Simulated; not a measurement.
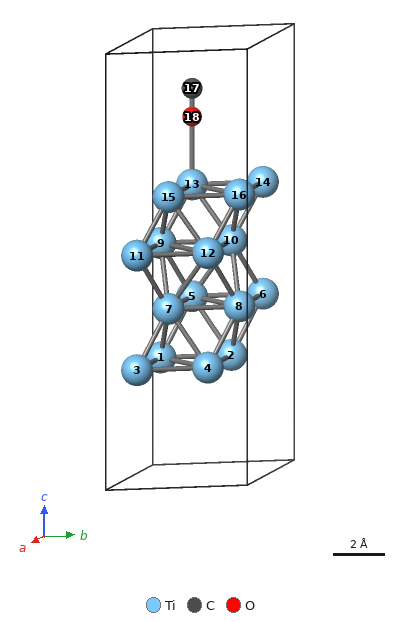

**Figure 1.** The starting structure (ball-and-stick view of the cell of the calculation, with the vacuum cut short, seen slightly off an axis; atoms are numbered from 1 in the order of the input). An atom can appear more than once, as a periodic image. Near neighbours in the periodic cell (some may lie outside the picture): Ti has 9 Ti at 2.74 to 2.89 Å; Ti has 12 Ti at 2.74 to 2.90 Å; Ti has 1 O at 2.76 Å and 9 Ti at 2.74 to 2.89 Å; C has 1 O at 1.15 Å; O has 1 C at 1.15 Å and 1 Ti at 2.76 Å.

**Geometry relaxation, with input and output: Ti$_{16}$CO (part 1 of 3)**

- system: Ti$_{16}$CO (slab, 18 atoms in the cell)
- method: DFT PBE+D3(BJ), scalar-relativistic, plane waves, PAW, no spin polarisation

The structure derives from an entry of the Crystallography Open Database. The input holds or restrains some coordinates. Forces given for the steps count only the free coordinates. It belongs to a series of runs on one base structure; here: 1 CO a cell, inverted, over a top Ti site. Figures and captions count atoms from 1; the log counts them from 0 in places.

The program's output
```
Engine: dft, x86_64-unknown-linux-gnu
Pseudopotentials: kind: paw
Pseudopotential: Ti, paw, valence charge 12, recommended cutoff 420 eV (normal), Ti.paw
Pseudopotential: C, paw, valence charge 4, recommended cutoff 420 eV (normal), C.paw
Pseudopotential: O, paw, valence charge 6, recommended cutoff 420 eV (normal), O.paw
Functional definition: PBE
  parameter kappa = 0.804
  parameter beta = 0.06672455060314922
  exchange = pbe_x(kappa = kappa, mu = beta*pi^2/3)
  correlation = pbe_c(beta = beta)
Crystal: 18 atoms, lattice volume = 750.727 Å³
Basis set: ecut = 420 eV, 14727 PW (Γ), exchange–correlation on 80×80×360 points (8 copies of the dense FFT grid, shifted against one another)
Bands: 122, of which v1, the nominal top of the filled ones, is band 101 counted from 1 (100 counted from 0)
Symmetry: 6 space group operations
Space group: P3m1 (ITA 156), of the structure as read, at distance tolerance 9.1e-5 Å
k-points: 4 of 16 (time reversal used)
Non-local potential: Ti, projectors of the file, l = 0: 3, l = 1: 2, l = 2: 3, l = 3: 1
Non-local potential: C, projectors of the file, l = 0: 2, l = 1: 2, l = 2: 1
Non-local potential: O, projectors of the file, l = 0: 2, l = 1: 2, l = 2: 1
PAW form: soft (Blöchl's): semilocal exchange-correlation on the pseudo side does not see the compensation charge
PAW one-centre angular grid: Ti, 590 points (default); XC on 64 Gauss nodes
PAW one-centre angular grid: C, 110 points (default); XC on 64 Gauss nodes
PAW one-centre angular grid: O, 110 points (default); XC on 64 Gauss nodes
Initial density: superposition of atomic densities (neutral atoms: chi_scale 0, normalization atom), corrected by the library's trained network
Initial wavefunctions: pseudopotential atomic-orbital guess
Functional: x = pbe(κ = 0.804, μ = 0.2195149727645171), c = pbe(β = 0.06672455060314922)
SCF iter   1: F=—  HF=-40811.606890 eV  |F-HF|=—  |Δ(HF+E_count)|=         —  Δρ=7.80e-3  dr2=3.26e0  ethr=1.77e-3  p=-0.152 e·Å  D=-3.67e-2 V/Å  ΔV_dip=0.96 eV  dr2_dipole=6.70e-1  V_vac-E_F(+/−)=5.15/4.20 eV  ⟨swp⟩=13.0  Hψ=2649  notcnv=0
efield: sawtooth ramp at fractional position 0.9941 (placed from the atoms, in the widest stretch of the axis that holds none; the zero of the levels goes with the place), width 0.0400; the density the first Hamiltonian is built on has a dipole p = -0.152 e·Å; the dipole correction subtracts the counter field D = -3.67e-2 V/Å, which shifts the + side's vacuum level by +0.96 eV against the − side's; the planar-averaged density in the ramp window peaks in size at 1.3e-4 e/Å³
preconditioner: auto → LDOS  [metal: Δε(μ)=0.030 eV  Ē_g=2.794 eV  σ=0.100 eV  W_gap=0.16  n_scr=126 (ndim 8)  ℏωp=11.5 eV  f_vac=0.539  D(μ)=26.90/eV (n_scr^D=218)  β→1.0]
SCF iter   2: F=—  HF=-40811.506053 eV  |F-HF|=—  |Δ(HF+E_count)|=   1.01e-1  Δρ=6.69e-3  dr2=8.32e-1  ethr=1.61e-3  p=-0.004 e·Å  D=-8.87e-4 V/Å  ΔV_dip=0.02 eV  dr2_dipole=2.70e-2  V_vac-E_F(+/−)=4.53/4.51 eV  ⟨swp⟩=2.5  Hψ=767  notcnv=0  defer=15
SCF iter   3: F=—  HF=-40811.494064 eV  |F-HF|=—  |Δ(HF+E_count)|=   1.20e-2  Δρ=5.14e-3  dr2=2.07e-1  ethr=4.12e-4  p=0.025 e·Å  D=5.94e-3 V/Å  ΔV_dip=-0.15 eV  dr2_dipole=1.01e-3  V_vac-E_F(+/−)=4.34/4.49 eV  ⟨swp⟩=2.8  Hψ=768  notcnv=0  defer=9
SCF iter   4: F=—  HF=-40811.453346 eV  |F-HF|=—  |Δ(HF+E_count)|=   4.07e-2  Δρ=1.10e-3  dr2=3.96e-2  ethr=1.03e-4  p=0.024 e·Å  D=5.84e-3 V/Å  ΔV_dip=-0.15 eV  dr2_dipole=2.26e-3  V_vac-E_F(+/−)=4.35/4.50 eV  ⟨swp⟩=2.8  Hψ=597  notcnv=0  defer=9
SCF iter   5: F=—  HF=-40811.452556 eV  |F-HF|=—  |Δ(HF+E_count)|=   7.90e-4  Δρ=4.94e-4  dr2=1.39e-2  ethr=1.96e-5  p=0.044 e·Å  D=1.06e-2 V/Å  ΔV_dip=-0.28 eV  dr2_dipole=1.60e-3  V_vac-E_F(+/−)=4.25/4.52 eV  ⟨swp⟩=2.8  Hψ=655  notcnv=0  defer=9
SCF iter   6: F=—  HF=-40811.452784 eV  |F-HF|=—  |Δ(HF+E_count)|=   2.28e-4  Δρ=1.81e-4  dr2=9.75e-4  ethr=6.89e-6  p=0.058 e·Å  D=1.40e-2 V/Å  ΔV_dip=-0.36 eV  dr2_dipole=1.35e-4  V_vac-E_F(+/−)=4.17/4.53 eV  ⟨swp⟩=3.0  Hψ=636  notcnv=0  defer=9
SCF iter   7: F=—  HF=-40811.452800 eV  |F-HF|=—  |Δ(HF+E_count)|=   1.54e-5  Δρ=5.64e-5  dr2=5.43e-5  ethr=4.83e-7  p=0.060 e·Å  D=1.44e-2 V/Å  ΔV_dip=-0.38 eV  dr2_dipole=2.89e-6  V_vac-E_F(+/−)=4.16/4.54 eV  ⟨swp⟩=3.0  Hψ=693  notcnv=0  defer=9
SCF iter   8: F=-40811.452837 eV  HF=-40811.452834 eV  |F-HF|=3.68e-6  |Δ(HF+E_count)|=   3.40e-5  Δρ=1.86e-5  dr2=3.02e-6  ethr=1.98e-8  p=0.060 e·Å  D=1.45e-2 V/Å  ΔV_dip=-0.38 eV  dr2_dipole=1.01e-7  V_vac-E_F(+/−)=4.16/4.54 eV  ⟨swp⟩=36.2  Hψ=5881  notcnv=0
the search or the solves at the SCF's close seem to have found levels that the self-consistency loop had missed (the run counts 1). By its estimate they hold under 1e-12 electrons; where the run keeps them, the occupations were computed again with them
SCF 1 converged in 8 iterations: F = -40811.452837 eV  dr2 = 3.02e-6
  greatest PAW one-centre occupation: 0.999 electrons in one spin orbital (limit 2), on the Ti atom at site 11 (counted from 0), in its partial waves of l = 0
relax step   1: F+E_penalty+E_count = -40811.45283741 eV  Δ(F+E_penalty+E_count) = +0.000e0 eV  max|allowed force component| = 1.122e0 eV/Å  Δτ_max = 0.0000 Å  (8 SCF iters, dr2 threshold 4.00e-5 eV, accepted)
Initial density: handed on by an earlier stage of this run
Initial wavefunctions: those handed on with the density
iter 1 solved again at ethr=1.12e-4 eV; its pass at ethr=3.10e-3 eV (dr2=2.27e-1 eV) is discarded
SCF iter   1: F=—  HF=-40811.519635 eV  |F-HF|=—  |Δ(HF+E_count)|=         —  Δρ=9.10e-3  dr2=2.32e-1  ethr=1.12e-4  p=0.060 e·Å  D=1.45e-2 V/Å  ΔV_dip=-0.38 eV  dr2_dipole=5.61e-3  V_vac-E_F(+/−)=4.16/4.54 eV  ⟨swp⟩=2.0  Hψ=1652  notcnv=0  defer=19
efield: sawtooth ramp at fractional position 0.9941 (handed on by an earlier solve), width 0.0400; the density the first Hamiltonian is built on has a dipole p = 0.060 e·Å; the dipole correction subtracts the counter field D = 1.45e-2 V/Å, which shifts the + side's vacuum level by -0.38 eV against the − side's; the planar-averaged density in the ramp window peaks in size at 3.3e-6 e/Å³
preconditioner: auto → LDOS  [metal: Δε(μ)=0.010 eV  Ē_g=2.945 eV  σ=0.100 eV  W_gap=0.06  n_scr=126 (ndim 8)  ℏωp=11.5 eV  f_vac=0.537  D(μ)=28.89/eV (n_scr^D=254)  β→1.0]
SCF iter   2: F=—  HF=-40811.531012 eV  |F-HF|=—  |Δ(HF+E_count)|=   1.14e-2  Δρ=5.41e-3  dr2=2.24e-1  ethr=1.12e-4  p=0.046 e·Å  D=1.11e-2 V/Å  ΔV_dip=-0.29 eV  dr2_dipole=2.95e-3  V_vac-E_F(+/−)=4.25/4.54 eV  ⟨swp⟩=3.0  Hψ=634  notcnv=0  defer=19
SCF iter   3: F=—  HF=-40811.512318 eV  |F-HF|=—  |Δ(HF+E_count)|=   1.87e-2  Δρ=3.79e-3  dr2=9.72e-2  ethr=1.11e-4  p=0.066 e·Å  D=1.59e-2 V/Å  ΔV_dip=-0.41 eV  dr2_dipole=7.81e-4  V_vac-E_F(+/−)=4.12/4.53 eV  ⟨swp⟩=3.0  Hψ=706  notcnv=0  defer=19
SCF iter   4: F=—  HF=-40811.494085 eV  |F-HF|=—  |Δ(HF+E_count)|=   1.82e-2  Δρ=1.01e-3  dr2=7.86e-3  ethr=4.81e-5  p=0.061 e·Å  D=1.47e-2 V/Å  ΔV_dip=-0.38 eV  dr2_dipole=3.03e-4  V_vac-E_F(+/−)=4.15/4.53 eV  ⟨swp⟩=3.0  Hψ=523  notcnv=0  defer=19
SCF iter   5: F=—  HF=-40811.492798 eV  |F-HF|=—  |Δ(HF+E_count)|=   1.29e-3  Δρ=2.04e-4  dr2=5.54e-4  ethr=3.89e-6  p=0.061 e·Å  D=1.46e-2 V/Å  ΔV_dip=-0.38 eV  dr2_dipole=1.52e-4  V_vac-E_F(+/−)=4.15/4.53 eV  ⟨swp⟩=2.0  Hψ=720  notcnv=0  defer=19
SCF iter   6: F=-40811.492738 eV  HF=-40811.492783 eV  |F-HF|=4.47e-5  |Δ(HF+E_count)|=   1.49e-5  Δρ=6.19e-5  dr2=5.14e-5  ethr=3.89e-8  p=0.061 e·Å  D=1.48e-2 V/Å  ΔV_dip=-0.38 eV  dr2_dipole=7.89e-6  V_vac-E_F(+/−)=4.15/4.53 eV  ⟨swp⟩=44.0  Hψ=5486  notcnv=0
SCF 2 converged in 6 iterations: F = -40811.492738 eV  dr2 = 5.14e-5
[... from here on the iterations of each SCF are left out, up to the last one ...]
relax step   2: F+E_penalty+E_count = -40811.49273813 eV  Δ(F+E_penalty+E_count) = -3.990e-2 eV  max|allowed force component| = 1.676e-1 eV/Å  Δτ_max = 0.1331 Å  (6 SCF iters, dr2 threshold 7.86e-5 eV, accepted)
efield: sawtooth ramp at fractional position 0.9941 (handed on by an earlier solve), width 0.0400; the density the first Hamiltonian is built on has a dipole p = 0.061 e·Å; the dipole correction subtracts the counter field D = 1.48e-2 V/Å, which shifts the + side's vacuum level by -0.38 eV against the − side's; the planar-averaged density in the ramp window peaks in size at 3.7e-6 e/Å³
preconditioner: auto → LDOS  [metal: Δε(μ)=0.009 eV  Ē_g=2.962 eV  σ=0.100 eV  W_gap=0.05  n_scr=126 (ndim 8)  ℏωp=11.5 eV  f_vac=0.536  D(μ)=29.58/eV (n_scr^D=256)  β→1.0]
SCF 3 converged in 7 iterations: F = -40811.501826 eV  dr2 = 1.21e-6
relax step   3: F+E_penalty+E_count = -40811.50182626 eV  Δ(F+E_penalty+E_count) = -9.088e-3 eV  max|allowed force component| = 2.870e-1 eV/Å  Δτ_max = 0.0462 Å  (7 SCF iters, dr2 threshold 1.76e-6 eV, accepted)
efield: sawtooth ramp at fractional position 0.9941 (handed on by an earlier solve), width 0.0400; the density the first Hamiltonian is built on has a dipole p = 0.064 e·Å; the dipole correction subtracts the counter field D = 1.55e-2 V/Å, which shifts the + side's vacuum level by -0.40 eV against the − side's; the planar-averaged density in the ramp window peaks in size at 4.7e-6 e/Å³
preconditioner: auto → LDOS  [metal: Δε(μ)=0.009 eV  Ē_g=2.994 eV  σ=0.100 eV  W_gap=0.05  n_scr=126 (ndim 8)  ℏωp=11.5 eV  f_vac=0.537  D(μ)=31.97/eV (n_scr^D=292)  β→1.0]
SCF 4 converged in 8 iterations: F = -40811.532611 eV  dr2 = 3.75e-6
relax step   4: F+E_penalty+E_count = -40811.53261104 eV  Δ(F+E_penalty+E_count) = -3.078e-2 eV  max|allowed force component| = 1.326e0 eV/Å  Δτ_max = 0.1956 Å  (8 SCF iters, dr2 threshold 5.15e-6 eV, accepted)
efield: sawtooth ramp at fractional position 0.9941 (handed on by an earlier solve), width 0.0400; the density the first Hamiltonian is built on has a dipole p = 0.072 e·Å; the dipole correction subtracts the counter field D = 1.73e-2 V/Å, which shifts the + side's vacuum level by -0.45 eV against the − side's; the planar-averaged density in the ramp window peaks in size at 3.9e-6 e/Å³
preconditioner: auto → LDOS  [metal: Δε(μ)=0.031 eV  Ē_g=3.023 eV  σ=0.100 eV  W_gap=0.17  n_scr=126 (ndim 8)  ℏωp=11.5 eV  f_vac=0.539  D(μ)=31.80/eV (n_scr^D=292)  β→1.0]
SCF 5 converged in 7 iterations: F = -40811.495242 eV  dr2 = 3.02e-5
relax step   5: F+E_penalty+E_count = -40811.49524236 eV  Δ(F+E_penalty+E_count) = +3.737e-2 eV  max|allowed force component| = 1.636e0 eV/Å  Δτ_max = 0.1933 Å  (7 SCF iters, dr2 threshold 1.00e-4 eV, rejected (line search))
efield: sawtooth ramp at fractional position 0.9941 (handed on by an earlier solve), width 0.0400; the density the first Hamiltonian is built on has a dipole p = 0.060 e·Å; the dipole correction subtracts the counter field D = 1.45e-2 V/Å, which shifts the + side's vacuum level by -0.38 eV against the − side's; the planar-averaged density in the ramp window peaks in size at 4.4e-6 e/Å³
preconditioner: auto → LDOS  [metal: Δε(μ)=0.015 eV  Ē_g=2.973 eV  σ=0.100 eV  W_gap=0.08  n_scr=126 (ndim 8)  ℏωp=11.5 eV  f_vac=0.539  D(μ)=28.79/eV (n_scr^D=254)  β→1.0]
SCF 6 converged in 10 iterations: F = -40811.553551 eV  dr2 = 5.06e-8
relax step   6: F+E_penalty+E_count = -40811.55355141 eV  Δ(F+E_penalty+E_count) = -2.094e-2 eV  max|allowed force component| = 4.340e-1 eV/Å  Δτ_max = 0.0772 Å  (10 SCF iters, accepted)
efield: sawtooth ramp at fractional position 0.9941 (handed on by an earlier solve), width 0.0400; the density the first Hamiltonian is built on has a dipole p = 0.069 e·Å; the dipole correction subtracts the counter field D = 1.66e-2 V/Å, which shifts the + side's vacuum level by -0.43 eV against the − side's; the planar-averaged density in the ramp window peaks in size at 4.4e-6 e/Å³
preconditioner: auto → LDOS  [metal: Δε(μ)=0.017 eV  Ē_g=2.986 eV  σ=0.100 eV  W_gap=0.10  n_scr=126 (ndim 8)  ℏωp=11.5 eV  f_vac=0.539  D(μ)=30.51/eV (n_scr^D=268)  β→1.0]
SCF 7 converged in 6 iterations: F = -40811.556687 eV  dr2 = 3.79e-6
relax step   7: F+E_penalty+E_count = -40811.55668727 eV  Δ(F+E_penalty+E_count) = -3.136e-3 eV  max|allowed force component| = 2.392e-2 eV/Å  Δτ_max = 0.0285 Å  (6 SCF iters, dr2 threshold 2.02e-5 eV, accepted)
iter 1 solved again at ethr=1.62e-9 eV; its pass at ethr=3.10e-3 eV (dr2=3.27e-6 eV) is discarded
SCF iter   1: F=—  HF=-40811.556442 eV  |F-HF|=—  |Δ(HF+E_count)|=         —  Δρ=1.30e-5  dr2=3.26e-6  ethr=1.62e-9  p=0.066 e·Å  D=1.60e-2 V/Å  ΔV_dip=-0.42 eV  dr2_dipole=4.45e-7  V_vac-E_F(+/−)=4.10/4.51 eV  ⟨swp⟩=1.0  Hψ=1160  notcnv=0
efield: sawtooth ramp at fractional position 0.9941 (handed on by an earlier solve), width 0.0400; the density the first Hamiltonian is built on has a dipole p = 0.066 e·Å; the dipole correction subtracts the counter field D = 1.60e-2 V/Å, which shifts the + side's vacuum level by -0.42 eV against the − side's; the planar-averaged density in the ramp window peaks in size at 4.4e-6 e/Å³
preconditioner: auto → LDOS  [metal: Δε(μ)=0.013 eV  Ē_g=2.983 eV  σ=0.100 eV  W_gap=0.07  n_scr=126 (ndim 8)  ℏωp=11.5 eV  f_vac=0.539  D(μ)=30.39/eV (n_scr^D=268)  β→1.0]
SCF iter   2: F=—  HF=-40811.556691 eV  |F-HF|=—  |Δ(HF+E_count)|=   2.49e-4  Δρ=1.15e-5  dr2=1.38e-6  ethr=1.61e-9  p=0.066 e·Å  D=1.59e-2 V/Å  ΔV_dip=-0.41 eV  dr2_dipole=1.10e-7  V_vac-E_F(+/−)=4.10/4.51 eV  ⟨swp⟩=3.0  Hψ=888  notcnv=0
SCF iter   3: F=—  HF=-40811.556691 eV  |F-HF|=—  |Δ(HF+E_count)|=   1.28e-7  Δρ=1.22e-5  dr2=1.14e-6  ethr=6.85e-10  p=0.066 e·Å  D=1.59e-2 V/Å  ΔV_dip=-0.41 eV  dr2_dipole=1.20e-8  V_vac-E_F(+/−)=4.10/4.51 eV  ⟨swp⟩=3.0  Hψ=625  notcnv=0
SCF iter   4: F=-40811.556691 eV  HF=-40811.556691 eV  |F-HF|=2.30e-9  |Δ(HF+E_count)|=   2.92e-9  Δρ=1.44e-6  dr2=3.95e-8  ethr=4.95e-11  p=0.066 e·Å  D=1.59e-2 V/Å  ΔV_dip=-0.41 eV  dr2_dipole=1.00e-9  V_vac-E_F(+/−)=4.10/4.51 eV  ⟨swp⟩=11.0  Hψ=3543  notcnv=0
SCF 8 converged in 4 iterations: F = -40811.556691 eV  dr2 = 3.95e-8
relax step   8: F+E_penalty+E_count = -40811.55669092 eV  Δ(F+E_penalty+E_count) = -3.649e-6 eV  max|allowed force component| = 2.423e-2 eV/Å  Δτ_max = 0.0000 Å  (4 SCF iters, accepted)
```

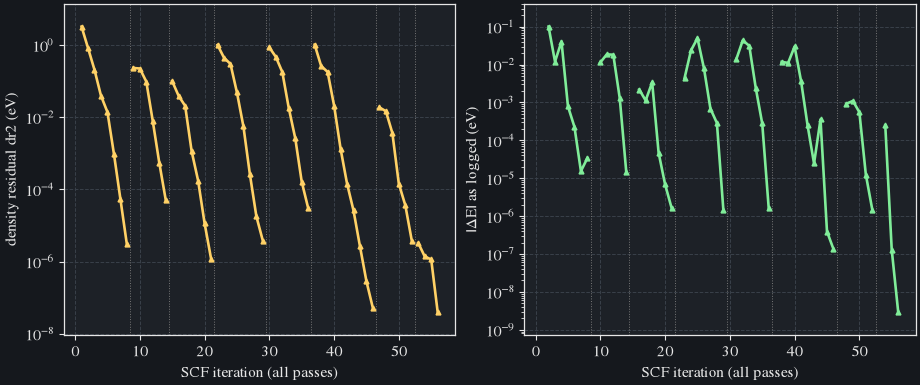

**Figure 2.** Convergence of the self-consistent field: density residual dr2 and size of the energy change against the SCF iteration. The dotted lines part the SCF passes of the relaxation: geometry steps, rejected trials and re-solves on a re-selected basis. The 8 passes take 4 to 10 iterations each, 56 in all.

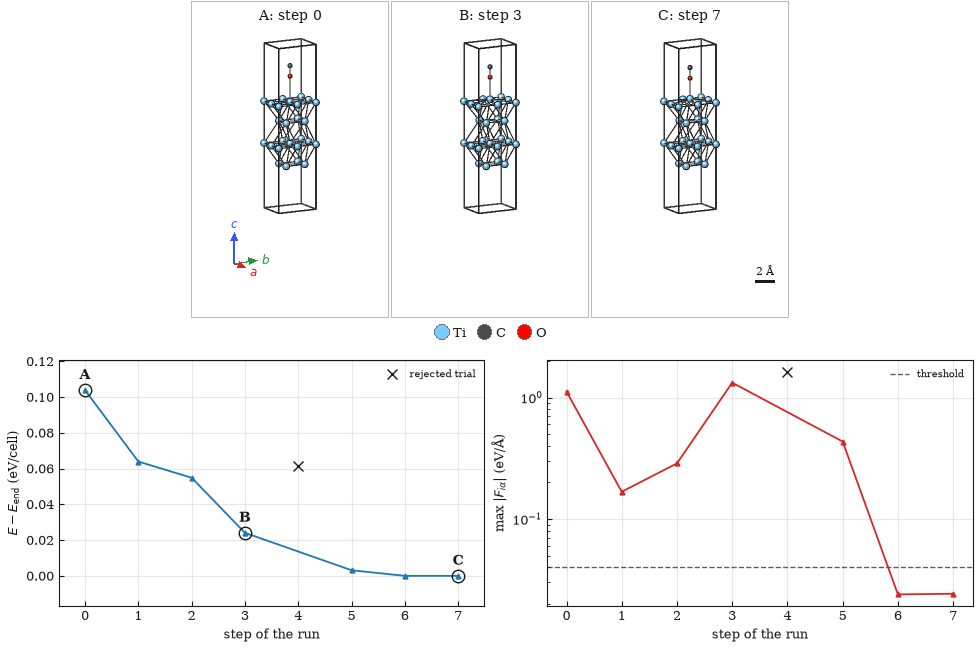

**Figure 3.** Frames of the restrained relaxation (ball-and-stick view of the cell of the calculation, with the vacuum cut short (origin shifted), seen slightly off an axis) above the curves, on which the letters mark them (the first geometry is step 0 here and step 1 in the log).

Cost: the PBE+D3(BJ) relaxation behind this (18 atoms in its input) took 42 s of wall time on 4 threads of AMD EPYC 9R45 (Zen 5), with a peak memory of 1.7 GiB. Launch command: `dft run input.yaml --threads 4 --pin off --max-ram 10240MiB --backend cpu --events-out ev --progress --plain --runs-dir out`. The host was shared, so the time is rough. The program was a development build.
